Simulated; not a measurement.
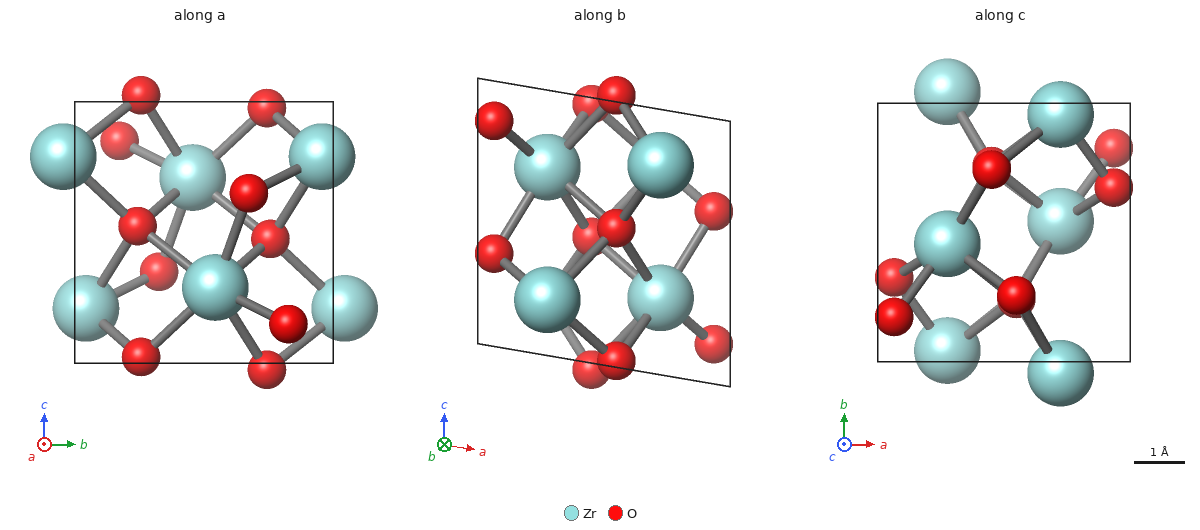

An orthographic ball-and-stick view of the structure, along the a axis, along the b axis and along the c axis. The box is the conventional unit cell; atoms on or close to its faces, edges and corners are drawn wherever they repeat.

Cell constants: a = 5.190 Å, b = 5.242 Å, c = 5.378 Å, α = 90.00°, β = 99.68°, γ = 90.00°.

Bonds shown: O–Zr up to 2.66 Å (cut-off distances).

Find the formula by counting the atoms in the cell.

Answer. ZrO$_{2}$. The cell holds 4 Zr, 8 O, counting shared atoms by their share.

Determine the space group.

Answer. P2_1/c (No. 14), with Zr on 4e, O on 4e and O on 4e.

What kind of network do the bonds form?

Answer. The bonds build a three-dimensional framework.

The cell started as a structure listed in the Materials Project. Earlier steps of the study may have refined or changed the cell and positions. The program was used for an electronic-structure calculation on it.

The PBE single point behind this (24 atoms in its input) took 2.1 s of wall time on 8 threads of Arm Neoverse V1, with a peak memory of 0.86 GiB. The host was shared, so the time is rough. The program was a development build.
